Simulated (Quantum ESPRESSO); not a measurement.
# Single-point calculation of GaN (part 1 of 2)

- system: GaN (4 atoms in the cell)
- method: Kohn-Sham DFT of a periodic cell, r2SCAN, SG15 PBE 1.2, no spin polarisation (Quantum ESPRESSO 7.5)

The structure derives from an entry of the Crystallography Open Database. The volume is scaled by 1.06.

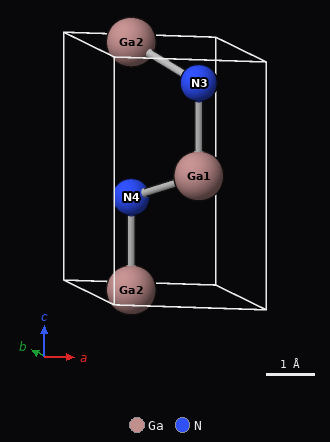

**Figure 1.** The structure (ball-and-stick view of the cell of the calculation, seen slightly off an axis; atoms are numbered from 1 in the order of the input). An atom can appear more than once, as a periodic image. Near neighbours in the periodic cell (some may lie outside the picture): Ga has 4 N at 1.98 Å; N has 4 Ga at 1.98 Å.

### Summary

| quantity | value |
| --- | --- |
| outcome | converged |
| space group (tolerance 0.01 Å) | P6₃mc (186) |
| electrons treated | 36 |
| free energy | −4083.5632 eV |
| Fermi energy | 10.574 eV |
| gap on the k-point mesh | 1.70 eV |
| pressure | −10.59 GPa |
| hardware | 4 threads of Arm Neoverse N1, 24 GiB of memory available, shared host |
| wall time | 3.8 min (CPU time 15 min) |
| peak memory | 0.4 GiB |

Further notes kept with the run: potentials made for another functional. Notes on the run: negative rho. Points of doubt noted for this run: potentials made for another functional. The cell is under a tension of 10.6 GPa at this level, so it is not at its volume of zero pressure.

### The input
```
&CONTROL
  calculation = 'scf'
  prefix = 'pwscf'
  outdir = './tmp'
  pseudo_dir = './pseudo'
  tstress = .true.
  disk_io = 'nowf'
/
&SYSTEM
  ibrav = 0
  nat = 4
  ntyp = 2
  ecutwfc = 88
  nbnd = 26
  input_dft = 'r2scan'
  occupations = 'smearing'
  smearing = 'fd'
  degauss = 0.00367493
  nosym = .true.
  nr1 = 48
  nr2 = 48
  nr3 = 60
/
&ELECTRONS
  conv_thr = 1d-08
  electron_maxstep = 120
  mixing_beta = 0.5
/
ATOMIC_SPECIES
Ga    69.7230 Ga_ONCV_PBE-1.2.upf
N     14.0070 N_ONCV_PBE-1.2.upf
CELL_PARAMETERS angstrom
   3.2423687753    0.0000000000    0.0000000000
  -1.6211843877    2.8079737278    0.0000000000
   0.0000000000    0.0000000000    5.2673198406
ATOMIC_POSITIONS crystal
Ga     0.6666666667    0.3333333333    0.5000000000
Ga     0.3333333333    0.6666666667    0.0000000000
N      0.6666666667    0.3333333333    0.8750000000
N      0.3333333333    0.6666666667    0.3750000000
K_POINTS automatic
6 6 3 0 0 0
```

Launch command:
```bash
OMP_NUM_THREADS=1 mpirun -n 4 pw.x -nk 2 -in pw.in > pw.out
```

### Log
```
This program is part of the open-source Quantum ESPRESSO suite
     for quantum simulation of materials; please cite
         "P. Giannozzi et al., J. Phys.:Condens. Matter 21 395502 (2009);
         "P. Giannozzi et al., J. Phys.:Condens. Matter 29 465901 (2017);
         "P. Giannozzi et al., J. Chem. Phys. 152 154105 (2020);
          URL
     in publications or presentations arising from this work. More details at

     IMPORTANT: XC functional enforced from input :
     Exchange-correlation= R2SCAN
                           (   0   0   0   0   0 497 498)
     Any further DFT definition will be discarded
     Please, verify this is what you really want

     K-points division:     npool     =       2
     Subspace diagonalization in iterative solution of the eigenvalue problem:
     a serial algorithm will be used

     --------------------
     sticks:   dense  smooth     PW     G-vecs:    dense   smooth      PW
     Min         456     456    141                18026    18026    3131
     Max         457     457    142                18033    18033    3136
     Sum         913     913    283                36059    36059    6267

     Using Slab Decomposition

     bravais-lattice index     =            0
     lattice parameter (alat)  =       6.1272  a.u.
     unit-cell volume          =     323.6248 (a.u.)^3
     number of atoms/cell      =            4
     number of atomic types    =            2
     number of electrons       =        36.00
     number of Kohn-Sham states=           26
     kinetic-energy cutoff     =      88.0000  Ry
     charge density cutoff     =     352.0000  Ry
     scf convergence threshold =      1.0E-08
     mixing beta               =       0.5000
     number of iterations used =            8  plain     mixing
     Exchange-correlation= R2SCAN
                           (   0   0   0   0   0 497 498)

     celldm(1)=   6.127189  celldm(2)=   0.000000  celldm(3)=   0.000000
     celldm(4)=   0.000000  celldm(5)=   0.000000  celldm(6)=   0.000000

     crystal axes: (cart. coord. in units of alat)
               a(1) = (   1.000000   0.000000   0.000000 )
               a(2) = (  -0.500000   0.866025   0.000000 )
               a(3) = (   0.000000   0.000000   1.624528 )

     reciprocal axes: (cart. coord. in units 2 pi/alat)
               b(1) = (  1.000000  0.577350 -0.000000 )
               b(2) = (  0.000000  1.154701  0.000000 )
               b(3) = (  0.000000 -0.000000  0.615563 )

     PseudoPot. # 1 for Ga read from file:
     Ga_ONCV_PBE-1.2.upf
     Pseudo is Norm-conserving, Zval = 13.0
     Generated using ONCVPSP code by D. R. Hamann
     Using radial grid of  602 points,  6 beta functions with:
                l(1) =   0
                l(2) =   0
                l(3) =   1
                l(4) =   1
                l(5) =   2
                l(6) =   2

     PseudoPot. # 2 for N  read from file:
     N_ONCV_PBE-1.2.upf
     Pseudo is Norm-conserving, Zval =  5.0
     Generated using ONCVPSP code by D. R. Hamann
     Using radial grid of  602 points,  4 beta functions with:
                l(1) =   0
                l(2) =   0
                l(3) =   1
                l(4) =   1

     atomic species   valence    mass     pseudopotential
     Ga               13.00    69.72300     Ga( 1.00)
     N                 5.00    14.00700     N ( 1.00)

     No symmetry found

   Cartesian axes

     site n.     atom                  positions (alat units)
         1        Ga     tau(   1) = (   0.5000000   0.2886751   0.8122642  )
         2        Ga     tau(   2) = (  -0.0000000   0.5773503   0.0000000  )
         3        N      tau(   3) = (   0.5000000   0.2886751   1.4214623  )
         4        N      tau(   4) = (  -0.0000000   0.5773503   0.6091981  )

     number of k points=    56  Fermi-Dirac smearing, width (Ry)=  0.0037
                       cart. coord. in units 2pi/alat
        k(    1) = (   0.0000000   0.0000000   0.0000000), wk =   0.0185185
        k(    2) = (   0.0000000   0.0000000   0.2051878), wk =   0.0370370
        k(    3) = (   0.0000000   0.1924501   0.0000000), wk =   0.0370370
        k(    4) = (   0.0000000   0.1924501   0.2051878), wk =   0.0370370
        k(    5) = (   0.0000000   0.1924501  -0.2051878), wk =   0.0370370
        k(    6) = (   0.0000000   0.3849002   0.0000000), wk =   0.0370370
        k(    7) = (   0.0000000   0.3849002   0.2051878), wk =   0.0370370
        k(    8) = (   0.0000000   0.3849002  -0.2051878), wk =   0.0370370
        k(    9) = (   0.0000000  -0.5773503   0.0000000), wk =   0.0185185
        k(   10) = (   0.0000000  -0.5773503   0.2051878), wk =   0.0370370
        k(   11) = (   0.1666667   0.0962250   0.0000000), wk =   0.0370370
        k(   12) = (   0.1666667   0.0962250   0.2051878), wk =   0.0370370
        k(   13) = (   0.1666667   0.0962250  -0.2051878), wk =   0.0370370
        k(   14) = (   0.1666667   0.2886751   0.0000000), wk =   0.0370370
        k(   15) = (   0.1666667   0.2886751   0.2051878), wk =   0.0370370
        k(   16) = (   0.1666667   0.2886751  -0.2051878), wk =   0.0370370
        k(   17) = (   0.1666667   0.4811252   0.0000000), wk =   0.0370370
        k(   18) = (   0.1666667   0.4811252   0.2051878), wk =   0.0370370
        k(   19) = (   0.1666667   0.4811252  -0.2051878), wk =   0.0370370
        k(   20) = (   0.1666667  -0.4811252   0.0000000), wk =   0.0370370
        k(   21) = (   0.1666667  -0.4811252   0.2051878), wk =   0.0370370
        k(   22) = (   0.1666667  -0.4811252  -0.2051878), wk =   0.0370370
        k(   23) = (   0.1666667  -0.2886751   0.0000000), wk =   0.0370370
        k(   24) = (   0.1666667  -0.2886751   0.2051878), wk =   0.0370370
        k(   25) = (   0.1666667  -0.2886751  -0.2051878), wk =   0.0370370
        k(   26) = (   0.1666667  -0.0962250   0.0000000), wk =   0.0370370
        k(   27) = (   0.1666667  -0.0962250   0.2051878), wk =   0.0370370
        k(   28) = (   0.1666667  -0.0962250  -0.2051878), wk =   0.0370370
        k(   29) = (   0.3333333   0.1924501   0.0000000), wk =   0.0370370
        k(   30) = (   0.3333333   0.1924501   0.2051878), wk =   0.0370370
        k(   31) = (   0.3333333   0.1924501  -0.2051878), wk =   0.0370370
        k(   32) = (   0.3333333   0.3849002   0.0000000), wk =   0.0370370
        k(   33) = (   0.3333333   0.3849002   0.2051878), wk =   0.0370370
        k(   34) = (   0.3333333   0.3849002  -0.2051878), wk =   0.0370370
        k(   35) = (   0.3333333   0.5773503   0.0000000), wk =   0.0370370
        k(   36) = (   0.3333333   0.5773503   0.2051878), wk =   0.0370370
        k(   37) = (   0.3333333   0.5773503  -0.2051878), wk =   0.0370370
        k(   38) = (   0.3333333  -0.3849002   0.0000000), wk =   0.0370370
        k(   39) = (   0.3333333  -0.3849002   0.2051878), wk =   0.0370370
        k(   40) = (   0.3333333  -0.3849002  -0.2051878), wk =   0.0370370
        k(   41) = (   0.3333333  -0.1924501   0.0000000), wk =   0.0370370
        k(   42) = (   0.3333333  -0.1924501   0.2051878), wk =   0.0370370
        k(   43) = (   0.3333333  -0.1924501  -0.2051878), wk =   0.0370370
        k(   44) = (   0.3333333   0.0000000   0.0000000), wk =   0.0370370
        k(   45) = (   0.3333333   0.0000000   0.2051878), wk =   0.0370370
        k(   46) = (   0.3333333   0.0000000  -0.2051878), wk =   0.0370370
        k(   47) = (  -0.5000000  -0.2886751   0.0000000), wk =   0.0185185
        k(   48) = (  -0.5000000  -0.2886751   0.2051878), wk =   0.0370370
        k(   49) = (  -0.5000000  -0.0962250   0.0000000), wk =   0.0370370
        k(   50) = (  -0.5000000  -0.0962250   0.2051878), wk =   0.0370370
        k(   51) = (  -0.5000000  -0.0962250  -0.2051878), wk =   0.0370370
        k(   52) = (  -0.5000000   0.0962250   0.0000000), wk =   0.0370370
        k(   53) = (  -0.5000000   0.0962250   0.2051878), wk =   0.0370370
        k(   54) = (  -0.5000000   0.0962250  -0.2051878), wk =   0.0370370
        k(   55) = (  -0.5000000  -0.8660254   0.0000000), wk =   0.0185185
        k(   56) = (  -0.5000000  -0.8660254   0.2051878), wk =   0.0370370

     Dense  grid:    36059 G-vectors     FFT dimensions: (  48,  48,  60)

     WARNING: libxc functional with ID  497 depends
      on external parameters: check the user_guide of
      QE if you need to modify them or to check their
      default values.

     WARNING: libxc functional with ID  498 depends
      on external parameters: check the user_guide of
      QE if you need to modify them or to check their
      default values.

     Initial potential from superposition of free atoms

     starting charge      35.8431, renormalised to      36.0000
     Starting wfcs are random

     Self-consistent Calculation

     iteration #  1     ecut=    88.00 Ry     beta= 0.50
     Davidson diagonalization with overlap
     ethr =  1.00E-02,  avg # of iterations = 11.7

     total energy              =    -299.60450116 Ry
     estimated scf accuracy    <     366.36782539 Ry

     iteration #  2     ecut=    88.00 Ry     beta= 0.50
     Davidson diagonalization with overlap
     ethr =  1.00E-02,  avg # of iterations =  1.1

     negative rho (up,down):  3.132E-07 0.000E+00

     total energy              =    -300.07785146 Ry
     estimated scf accuracy    <     119.05818855 Ry

     iteration #  3     ecut=    88.00 Ry     beta= 0.50
     Davidson diagonalization with overlap
     ethr =  1.00E-02,  avg # of iterations =  1.0

     total energy              =    -300.07660732 Ry
     estimated scf accuracy    <       2.37844548 Ry

     iteration #  4     ecut=    88.00 Ry     beta= 0.50
     Davidson diagonalization with overlap
     ethr =  6.61E-03,  avg # of iterations =  1.0

     total energy              =    -300.13534310 Ry
     estimated scf accuracy    <       0.04800719 Ry

     iteration #  5     ecut=    88.00 Ry     beta= 0.50
     Davidson diagonalization with overlap
     ethr =  1.33E-04,  avg # of iterations =  1.4

     total energy              =    -300.13628960 Ry
     estimated scf accuracy    <       0.00701956 Ry

     iteration #  6     ecut=    88.00 Ry     beta= 0.50
     Davidson diagonalization with overlap
     ethr =  1.95E-05,  avg # of iterations =  2.2

     total energy              =    -300.13633950 Ry
     estimated scf accuracy    <       0.00125868 Ry

     iteration #  7     ecut=    88.00 Ry     beta= 0.50
     Davidson diagonalization with overlap
     ethr =  3.50E-06,  avg # of iterations =  3.5

     total energy              =    -300.13635802 Ry
     estimated scf accuracy    <       0.00008160 Ry

     iteration #  8     ecut=    88.00 Ry     beta= 0.50
     Davidson diagonalization with overlap
     ethr =  2.27E-07,  avg # of iterations =  1.1

     total energy              =    -300.13635899 Ry
     estimated scf accuracy    <       0.00000261 Ry

     iteration #  9     ecut=    88.00 Ry     beta= 0.50
     Davidson diagonalization with overlap
     ethr =  7.26E-09,  avg # of iterations =  2.0

     total energy              =    -300.13635918 Ry
     estimated scf accuracy    <       0.00000030 Ry

     iteration # 10     ecut=    88.00 Ry     beta= 0.50
     Davidson diagonalization with overlap
     ethr =  8.46E-10,  avg # of iterations =  1.7

     total energy              =    -300.13635920 Ry
     estimated scf accuracy    <       0.00000002 Ry

     iteration # 11     ecut=    88.00 Ry     beta= 0.50
     Davidson diagonalization with overlap
     ethr =  5.68E-11,  avg # of iterations =  2.2

     End of self-consistent calculation

          k = 0.0000 0.0000 0.0000 (  4523 PWs)   bands (ev):

    -6.8756  -5.8577  -3.6954  -3.6755  -3.6755  -3.6116  -3.6116  -3.4200
    -3.4200  -3.3274  -3.3274  -2.3940   2.6877   8.6395   8.6395   9.6387
     9.7022   9.7022  11.4050  13.8800  19.3321  19.7316  19.7316  20.6068
    21.5805  21.5805

          k = 0.0000 0.0000 0.2052 (  4482 PWs)   bands (ev):

    -6.5878  -6.0617  -3.6664  -3.6664  -3.6341  -3.6341  -3.5925  -3.3907
    -3.3907  -3.3446  -3.3446  -3.0468   4.2944   7.3021   8.8937   8.8937
     9.4248   9.4248  13.2020  14.0217  18.6733  18.9934  19.9458  19.9458
    20.8135  20.8135

          k = 0.0000 0.1925 0.0000 (  4502 PWs)   bands (ev):

    -6.6306  -5.7836  -3.6638  -3.6427  -3.6027  -3.5695  -3.5628  -3.4392
    -3.4185  -3.3611  -3.3221  -2.2483   3.0502   6.9755   7.8744   8.1419
     9.3496   9.4607  13.0614  15.2007  18.1119  19.0061  20.2879  20.3361
    21.2813  22.1310

          k = 0.0000 0.1925 0.2052 (  4511 PWs)   bands (ev):

    -6.3780  -5.9418  -3.6440  -3.6274  -3.6089  -3.5873  -3.5254  -3.4088
    -3.3908  -3.3466  -3.3428  -2.8585   4.4098   6.6219   7.5268   8.4464
     8.7104   9.1030  14.0729  15.2445  17.6998  18.1467  19.8352  20.5747
    20.6452  21.4587

          k = 0.0000 0.1925-0.2052 (  4511 PWs)   bands (ev):

    -6.3780  -5.9418  -3.6440  -3.6274  -3.6089  -3.5873  -3.5254  -3.4088
    -3.3908  -3.3466  -3.3428  -2.8585   4.4098   6.6219   7.5268   8.4464
     8.7104   9.1030  14.0729  15.2445  17.6998  18.1467  19.8352  20.5747
    20.6452  21.4587

          k = 0.0000 0.3849 0.0000 (  4516 PWs)   bands (ev):

    -6.1324  -5.6724  -3.6239  -3.6054  -3.5235  -3.4672  -3.4590  -3.4266
    -3.3783  -3.3112  -3.1277  -1.9688   3.6859   4.8951   5.7327   7.3225
     8.4238   8.9574  14.6200  15.4983  16.7746  18.3472  20.3718  20.4961
    21.7893  23.0121

          k = 0.0000 0.3849 0.2052 (  4516 PWs)   bands (ev):

    -5.9760  -5.7427  -3.6266  -3.5737  -3.5691  -3.4987  -3.4502  -3.4153
    -3.3658  -3.3329  -2.9623  -2.4155   3.8014   4.6775   6.5515   7.6878
     8.3663   8.4976  14.2270  15.3924  17.2048  17.9650  20.0041  20.6219
    21.2174  22.5969

          k = 0.0000 0.3849-0.2052 (  4516 PWs)   bands (ev):

    -5.9760  -5.7427  -3.6266  -3.5737  -3.5691  -3.4987  -3.4503  -3.4153
    -3.3658  -3.3329  -2.9623  -2.4154   3.8014   4.6775   6.5515   7.6878
     8.3663   8.4976  14.2271  15.3924  17.2048  17.9650  20.0040  20.6219
    21.2174  22.5969

          k = 0.0000-0.5774 0.0000 (  4502 PWs)   bands (ev):

    -5.8869  -5.6451  -3.6223  -3.6013  -3.5022  -3.4591  -3.4242  -3.4155
    -3.3382  -3.3024  -2.4830  -2.0715   3.2504   4.3700   5.5132   6.9648
     7.5300   8.7119  14.9773  15.2708  16.1100  18.4442  20.3086  20.5466
    22.6513  23.1929

          k = 0.0000-0.5774 0.2052 (  4526 PWs)   bands (ev):

    -5.7932  -5.6711  -3.6338  -3.5744  -3.5539  -3.4622  -3.4425  -3.3742
    -3.3352  -3.3206  -2.4137  -2.2062   2.9792   3.5500   6.8926   7.3519
     8.1171   8.2157  13.9789  14.8654  17.4756  17.7522  20.3277  20.3480
    21.2495  23.0811

          k = 0.1667 0.0962 0.0000 (  4502 PWs)   bands (ev):

    -6.6306  -5.7836  -3.6638  -3.6427  -3.6027  -3.5695  -3.5628  -3.4392
    -3.4185  -3.3611  -3.3221  -2.2483   3.0502   6.9755   7.8744   8.1419
     9.3496   9.4607  13.0614  15.2007  18.1119  19.0061  20.2879  20.3361
    21.2813  22.1310
```
